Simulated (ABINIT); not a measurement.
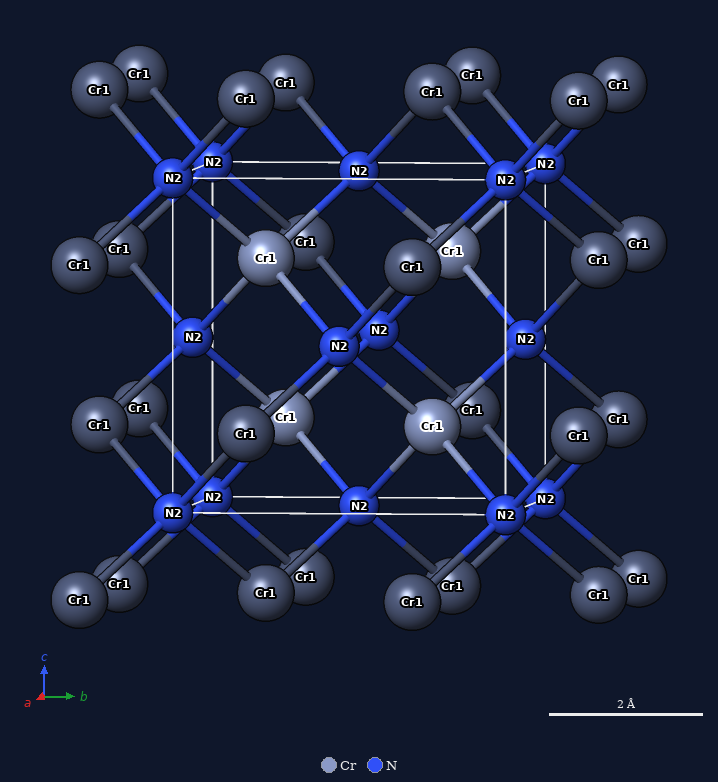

*The input geometry (ball-and-stick view of the cell 4 times as large as that of the calculation, set on its symmetry axes, seen at an oblique angle; neighbours outside the cell are drawn fainter; atoms are numbered from 1 in the order of the input). An atom can appear more than once, as a periodic image.*

Near neighbours in the periodic cell (some may lie outside the picture): Cr has 4 N at 1.91 Å; N has 4 Cr at 1.91 Å.

Geometry relaxation, with input and output: CrN (part 1 of 3)

CrN (2 atoms in the cell), computed with Kohn-Sham DFT of a periodic cell, PBEsol, PseudoDojo NC SR PBEsol v0.4.1 standard, spin-polarised (ABINIT 10.8.3).

The structure derives from a Materials Project entry.

## Input file
```
# Pseudopotentials
pp_dirpath "./"
pseudos "Cr.upf, N.upf"

# Structure
acell 3.11106933 3.11106933 3.11106933 Angstrom
rprim
     0.0000000000     0.7071067812     0.7071067812
     0.7071067812     0.0000000000     0.7071067812
     0.7071067812     0.7071067812     0.0000000000
ntypat 2
znucl 24 7
natom 2
typat 1 2
chkprim 0
chksymtnons 0
tolsym 1.0e-6
xred
            3/4            3/4            3/4
            0.0            0.0            0.0

# Plane-wave basis
ecut 47.0
ecutsm 0.5

# k points
kptopt 1
ngkpt 8 8 8
nshiftk 1
shiftk 0.0 0.0 0.0

# Exchange and correlation
ixc -116133

# Bands and occupations
nband 15
occopt 3
tsmear 0.05 eV

# Spin
nsppol 2
spinat
     0.0000000000     0.0000000000     3.0000000000
     0.0000000000     0.0000000000     0.0000000000

# SCF cycle
nstep 80
tolvrs 1.0e-12

# Output
iomode 3
prteig 0
prtebands 0
prtwf 0
prtden 0

# Relaxation
ionmov 2
optcell 2
ntime 50
tolmxf 2.0e-5
dilatmx 1.08
```

Hardware: 4 threads of AMD EPYC (Zen 3), 144 GiB of memory available, shared host.

Launch command:
```bash
mpirun --bind-to none -np 4 abinit run.abi > log 2>&1
```

## Output
```
.Version 10.8.3 of ABINIT
 Symmetries : space group F-4 3 m (#216); Bravais cF (face-center cubic)
================================================================================
 Values of the parameters that define the memory need of the present run
     intxc =       0    ionmov =       2      iscf =       7    lmnmax =       6
     lnmax =       6     mgfft =      40  mpssoang =       3    mqgrid =    3001
     natom =       2  nloc_mem =       1    nspden =       2   nspinor =       1
    nsppol =       2      nsym =      24    n1xccc =    2501    ntypat =       2
    occopt =       3   xclevel =       2
       mpw =        2797          nfft =       64000          nkpt =          29
================================================================================
================================================================================

--------------------------------------------------------------------------------
------------- Echo of variables that govern the present computation ------------
--------------------------------------------------------------------------------
 -outvars: echo values of preprocessed input variables --------
            acell      5.8790689924E+00  5.8790689924E+00  5.8790689924E+00 Bohr
              amu      5.19961000E+01  1.40067400E+01
          chkprim           0
      chksymtnons           0
          dilatmx      1.08000000E+00
             ecut      4.70000000E+01 Hartree
           ecutsm      5.00000000E-01 Hartree
           ionmov           2
              ixc     -116133
         kptrlatt        8    0    0      0    8    0      0    0    8
          kptrlen      4.70325519E+01
            natom           2
            nband          15
            ngfft          40      40      40
             nkpt          29
           nspden           2
           nsppol           2
            nstep          80
             nsym          24
            ntime          50
           ntypat           2
           occopt           3
          optcell           2
           prtden           0
        prtebands           0
           prteig           0
            prtwf           0
            rprim      0.0000000000E+00  7.0710678120E-01  7.0710678120E-01
                       7.0710678120E-01  0.0000000000E+00  7.0710678120E-01
                       7.0710678120E-01  7.0710678120E-01  0.0000000000E+00
          spgroup         216
           spinat      0.0000000000E+00  0.0000000000E+00  3.0000000000E+00
                       0.0000000000E+00  0.0000000000E+00  0.0000000000E+00
           tolmxf      2.00000000E-05
           tolsym      1.00000000E-06
           tolvrs      1.00000000E-12
           tsmear      1.83746611E-03 Hartree
            typat      1  2
           xangst      3.2997873300E+00  3.2997873300E+00  3.2997873300E+00
                       0.0000000000E+00  0.0000000000E+00  0.0000000000E+00
            xcart      6.2356943275E+00  6.2356943275E+00  6.2356943275E+00
                       0.0000000000E+00  0.0000000000E+00  0.0000000000E+00
             xred      7.5000000000E-01  7.5000000000E-01  7.5000000000E-01
                       0.0000000000E+00  0.0000000000E+00  0.0000000000E+00
            znucl       24.00000    7.00000

================================================================================

 chkinp: Checking input parameters for consistency.

================================================================================
== DATASET  1 ==================================================================

--- !DatasetInfo
iteration_state: {dtset: 1, }
dimensions: {natom: 2, nkpt: 29, mband: 15, nsppol: 2, nspinor: 1, nspden: 2, mpw: 2797, }
cutoff_energies: {ecut:  47.0, pawecutdg:  -1.0, }
electrons: {nelect:   1.90000000E+01, charge:   0.00000000E+00, occopt:   3.00000000E+00, tsmear:   1.83746611E-03, }
meta: {optdriver: 0, ionmov: 2, optcell: 2, iscf: 7, paral_kgb: 0, }
...

 Real(R)+Recip(G) space primitive vectors, cartesian coordinates (Bohr,Bohr^-1):
 R(1)=  0.0000000  4.1571296  4.1571296  G(1)= -0.1202753  0.1202753  0.1202753
 R(2)=  4.1571296  0.0000000  4.1571296  G(2)=  0.1202753 -0.1202753  0.1202753
 R(3)=  4.1571296  4.1571296  0.0000000  G(3)=  0.1202753  0.1202753 -0.1202753
 Unit cell volume ucvol=  1.4368475E+02 bohr^3
 Angles (23,13,12)=  6.00000000E+01  6.00000000E+01  6.00000000E+01 degrees

 getcut: wavevector=  0.0000  0.0000  0.0000  ngfft=  40  40  40
         ecut(hartree)=     54.821   => boxcut(ratio)=   2.04133

--- Pseudopotential description ------------------------------------------------
- pspini: atom type   1  psp file is ./Cr.upf
  24.00000  14.00000  180301                  znucl, zion, pspdat
12 -116133 2 -1 1638                          pspcod,pspxc,lmax,lloc,mmax
     nproj     2     2     2

- pspini: atom type   2  psp file is ./N.upf
   7.00000   5.00000  180301                  znucl, zion, pspdat
12 -116133 1 -1 1058                          pspcod,pspxc,lmax,lloc,mmax
     nproj     2     2     0

   4.27841723E+02                                ecore*ucvol(ha*bohr**3)
--------------------------------------------------------------------------------

================================================================================

=== [ionmov= 2] Broyden-Fletcher-Goldfarb-Shanno method (forces)
================================================================================

--- Iteration: ( 1/50) Internal Cycle: (1/1)
--------------------------------------------------------------------------------

---SELF-CONSISTENT-FIELD CONVERGENCE--------------------------------------------

--- !BeginCycle
iteration_state: {dtset: 1, itime: 1, icycle: 1, }
solver: {iscf: 7, nstep: 80, nline: 4, wfoptalg: 0, }
tolerances: {tolvrs: 1.00E-12, }
...

     iter   Etot(hartree)      deltaE(h)  residm     vres2   difmagsph maxmagsph
 ETOT  1  -98.562429743276    -9.856E+01 3.237E-01 8.052E+03 1.535E+00 1.535E+00
 ETOT  2  -93.039018715867     5.523E+00 1.455E-01 7.135E+04 7.038E-01 8.310E-01
 ETOT  3  -99.240624359524    -6.202E+00 6.016E-02 4.787E+02 7.177E-01 1.549E+00
 ETOT  4  -99.268244606561    -2.762E-02 5.976E-03 1.519E+02 5.557E-02 1.604E+00
 ETOT  5  -99.280561247070    -1.232E-02 2.043E-03 6.015E+00 1.247E-01 1.729E+00
 ETOT  6  -99.281061843259    -5.006E-04 1.969E-04 5.158E-01 3.337E-02 1.762E+00
 ETOT  7  -99.281196894078    -1.351E-04 5.042E-05 2.698E-01 5.704E-02 1.819E+00
 ETOT  8  -99.281260583596    -6.369E-05 5.860E-06 4.023E-02 5.101E-02 1.870E+00
 ETOT  9  -99.281263914615    -3.331E-06 1.411E-06 2.133E-03 1.580E-03 1.869E+00
 ETOT 10  -99.281264521142    -6.065E-07 2.031E-07 1.658E-04 3.506E-03 1.873E+00
 ETOT 11  -99.281264547818    -2.668E-08 4.259E-08 3.972E-06 5.302E-04 1.873E+00
 ETOT 12  -99.281264548394    -5.752E-10 6.757E-09 5.028E-07 5.814E-05 1.873E+00
 ETOT 13  -99.281264548443    -4.955E-11 1.223E-09 3.799E-08 2.617E-05 1.873E+00
 ETOT 14  -99.281264548451    -7.503E-12 2.417E-10 7.108E-10 5.245E-06 1.873E+00
 ETOT 15  -99.281264548448     2.686E-12 4.435E-11 5.522E-11 3.270E-06 1.873E+00
 ETOT 16  -99.281264548448    -2.274E-13 8.958E-12 1.872E-12 6.955E-07 1.873E+00
 ETOT 17  -99.281264548447     1.066E-12 1.679E-12 8.543E-14 1.086E-07 1.873E+00

 At SCF step   17       vres2   =  8.54E-14 < tolvrs=  1.00E-12 =>converged.

 Cartesian components of stress tensor (hartree/bohr^3)
  sigma(1 1)=  2.67042114E-04  sigma(3 2)=  0.00000000E+00
  sigma(2 2)=  2.67042114E-04  sigma(3 1)=  0.00000000E+00
  sigma(3 3)=  2.67042114E-04  sigma(2 1)=  0.00000000E+00

--- !ResultsGS
iteration_state: {dtset: 1, itime: 1, icycle: 1, }
comment   : Summary of ground state results
lattice_vectors:
- [  0.0000000,   4.1571296,   4.1571296, ]
- [  4.1571296,   0.0000000,   4.1571296, ]
- [  4.1571296,   4.1571296,   0.0000000, ]
lattice_lengths: [   5.87907,    5.87907,    5.87907, ]
lattice_angles: [ 60.000,  60.000,  60.000, ] # degrees, (23, 13, 12)
lattice_volume:   1.4368475E+02
convergence: {deltae:  1.066E-12, res2:  8.543E-14, residm:  1.679E-12, diffor: null, }
etotal    :  -9.92812645E+01
entropy   :   0.00000000E+00
fermie    :   3.48442581E-01
cartesian_stress_tensor: # hartree/bohr^3
- [  2.67042114E-04,   0.00000000E+00,   0.00000000E+00, ]
- [  0.00000000E+00,   2.67042114E-04,   0.00000000E+00, ]
- [  0.00000000E+00,   0.00000000E+00,   2.67042114E-04, ]
pressure_GPa:  -7.8567E+00
xred      :
- [  7.5000E-01,   7.5000E-01,   7.5000E-01, Cr]
- [  0.0000E+00,   0.0000E+00,   0.0000E+00,  N]
cartesian_forces: # hartree/bohr
- [ -0.00000000E+00,  -0.00000000E+00,  -0.00000000E+00, ]
- [ -0.00000000E+00,  -0.00000000E+00,  -0.00000000E+00, ]
force_length_stats: {min:   0.00000000E+00, max:   0.00000000E+00, mean:   0.00000000E+00, }
...

 Integrated electronic and magnetization densities in atomic spheres:
 ------------------------------------------------------------------------------------------------------------
 Radius=ratsph(iatom), smearing ratsm=  0.0000. Diff(up-dn)=approximate z local magnetic moment.
    Atom    Radius    up_density   dn_density  Total(up+dn)  Diff(up-dn)
    1 Cr   2.00000     6.877243     5.004092     11.881335     1.873152
    2  N   2.00000     2.614549     2.685069      5.299618    -0.070520
 ------------------------------------------------------------------------------------------------------------
  Sum:                 9.491793     7.689161     17.180953     1.802632
 Total magnetization (from the atomic spheres):                1.802632
 Total magnetization (exact up - dn):                          1.967925

---OUTPUT-----------------------------------------------------------------------

 Cartesian coordinates (xcart) [bohr]
  6.23569432751515E+00  6.23569432751515E+00  6.23569432751515E+00
  0.00000000000000E+00  0.00000000000000E+00  0.00000000000000E+00
 Reduced coordinates (xred)
  7.50000000000000E-01  7.50000000000000E-01  7.50000000000000E-01
  0.00000000000000E+00  0.00000000000000E+00  0.00000000000000E+00
 Cartesian forces (fcart) [Ha/bohr]; max,rms= 0.00000E+00 0.00000E+00 (free atoms)
 -0.00000000000000E+00 -0.00000000000000E+00 -0.00000000000000E+00
 -0.00000000000000E+00 -0.00000000000000E+00 -0.00000000000000E+00
 Gradient of E wrt nuclear positions in reduced coordinates (gred)
  0.00000000000000E+00  0.00000000000000E+00  0.00000000000000E+00
  0.00000000000000E+00  0.00000000000000E+00  0.00000000000000E+00
 Scale of Primitive Cell (acell) [bohr]
  5.87906899241142E+00  5.87906899241142E+00  5.87906899241142E+00
 Real space primitive translations (rprimd) [bohr]
  0.00000000000000E+00  4.15712955167677E+00  4.15712955167677E+00
  4.15712955167677E+00  0.00000000000000E+00  4.15712955167677E+00
  4.15712955167677E+00  4.15712955167677E+00  0.00000000000000E+00
 Unitary Cell Volume (ucvol) [Bohr^3]=  1.43684748626943E+02
 Angles (23,13,12)= [degrees]
  6.00000000000000E+01  6.00000000000000E+01  6.00000000000000E+01
 Lengths [Bohr]
  5.87906899252327E+00  5.87906899252327E+00  5.87906899252327E+00
 Stress tensor in cartesian coordinates (strten) [Ha/bohr^3]
  2.67042114066533E-04  0.00000000000000E+00  0.00000000000000E+00
  0.00000000000000E+00  2.67042114066536E-04  0.00000000000000E+00
  0.00000000000000E+00  0.00000000000000E+00  2.67042114066533E-04
 Total energy (etotal) [Ha]= -9.92812645484472E+01

--- Iteration: ( 2/50) Internal Cycle: (1/1)
--------------------------------------------------------------------------------

---SELF-CONSISTENT-FIELD CONVERGENCE--------------------------------------------

--- !BeginCycle
iteration_state: {dtset: 1, itime: 2, icycle: 1, }
solver: {iscf: 7, nstep: 80, nline: 4, wfoptalg: 0, }
tolerances: {tolvrs: 1.00E-12, }
...

     iter   Etot(hartree)      deltaE(h)  residm     vres2   difmagsph maxmagsph
 ETOT  1  -99.222493856717    -9.922E+01 1.259E-04 7.739E+02 1.927E+00 1.927E+00
 ETOT  2  -99.004476470342     2.180E-01 1.273E-04 3.519E+03 3.623E-01 1.565E+00
 ETOT  3  -99.281273018732    -2.768E-01 5.022E-03 7.325E+00 2.381E-01 1.803E+00
 ETOT  4  -99.281827826018    -5.548E-04 1.058E-04 9.508E-01 1.562E-02 1.818E+00
 ETOT  5  -99.281892307599    -6.448E-05 9.892E-06 3.149E-02 1.905E-03 1.820E+00
 ETOT  6  -99.281894618621    -2.311E-06 9.297E-07 7.982E-04 8.227E-04 1.820E+00
 ETOT  7  -99.281894683777    -6.516E-08 7.530E-08 1.129E-04 3.959E-04 1.820E+00
 ETOT  8  -99.281894695023    -1.125E-08 1.028E-08 5.634E-06 2.077E-04 1.820E+00
 ETOT  9  -99.281894695705    -6.816E-10 1.124E-09 8.458E-07 8.229E-05 1.821E+00
 ETOT 10  -99.281894695833    -1.287E-10 2.078E-10 4.208E-08 4.749E-05 1.821E+00
 ETOT 11  -99.281894695863    -2.984E-11 2.149E-11 1.697E-09 4.791E-05 1.821E+00
 ETOT 12  -99.281894695865    -2.387E-12 4.241E-12 4.183E-11 1.035E-05 1.821E+00
 ETOT 13  -99.281894695864     1.620E-12 4.264E-13 7.522E-13 2.552E-07 1.821E+00

 At SCF step   13       vres2   =  7.52E-13 < tolvrs=  1.00E-12 =>converged.

 Cartesian components of stress tensor (hartree/bohr^3)
  sigma(1 1)=  1.02370188E-04  sigma(3 2)=  0.00000000E+00
  sigma(2 2)=  1.02370188E-04  sigma(3 1)=  0.00000000E+00
  sigma(3 3)=  1.02370188E-04  sigma(2 1)=  0.00000000E+00

--- !ResultsGS
iteration_state: {dtset: 1, itime: 2, icycle: 1, }
comment   : Summary of ground state results
lattice_vectors:
- [  0.0000000,   4.1238257,   4.1238257, ]
- [  4.1238257,   0.0000000,   4.1238257, ]
- [  4.1238257,   4.1238257,   0.0000000, ]
lattice_lengths: [   5.83197,    5.83197,    5.83197, ]
lattice_angles: [ 60.000,  60.000,  60.000, ] # degrees, (23, 13, 12)
lattice_volume:   1.4025905E+02
convergence: {deltae:  1.620E-12, res2:  7.522E-13, residm:  4.264E-13, diffor: null, }
etotal    :  -9.92818947E+01
entropy   :   0.00000000E+00
fermie    :   3.61270792E-01
cartesian_stress_tensor: # hartree/bohr^3
- [  1.02370188E-04,   0.00000000E+00,   0.00000000E+00, ]
- [  0.00000000E+00,   1.02370188E-04,   0.00000000E+00, ]
- [  0.00000000E+00,   0.00000000E+00,   1.02370188E-04, ]
pressure_GPa:  -3.0118E+00
xred      :
- [  7.5000E-01,   7.5000E-01,   7.5000E-01, Cr]
- [  0.0000E+00,   0.0000E+00,   0.0000E+00,  N]
cartesian_forces: # hartree/bohr
- [ -0.00000000E+00,  -0.00000000E+00,  -0.00000000E+00, ]
- [ -0.00000000E+00,  -0.00000000E+00,  -0.00000000E+00, ]
force_length_stats: {min:   0.00000000E+00, max:   0.00000000E+00, mean:   0.00000000E+00, }
...

 Integrated electronic and magnetization densities in atomic spheres:
 ------------------------------------------------------------------------------------------------------------
 Radius=ratsph(iatom), smearing ratsm=  0.0000. Diff(up-dn)=approximate z local magnetic moment.
    Atom    Radius    up_density   dn_density  Total(up+dn)  Diff(up-dn)
    1 Cr   2.00000     6.872197     5.051571     11.923768     1.820625
    2  N   2.00000     2.647403     2.707272      5.354675    -0.059870
 ------------------------------------------------------------------------------------------------------------
  Sum:                 9.519599     7.758844     17.278443     1.760756
 Total magnetization (from the atomic spheres):                1.760756
 Total magnetization (exact up - dn):                          1.907074

---OUTPUT-----------------------------------------------------------------------
```

Time and hardware: the PBEsol cell relaxation behind this (2 atoms in its input) needed 2.3 min of wall time on 4 MPI ranks of AMD EPYC 7R43 (Zen 3). The machine was shared, so the time is rough.
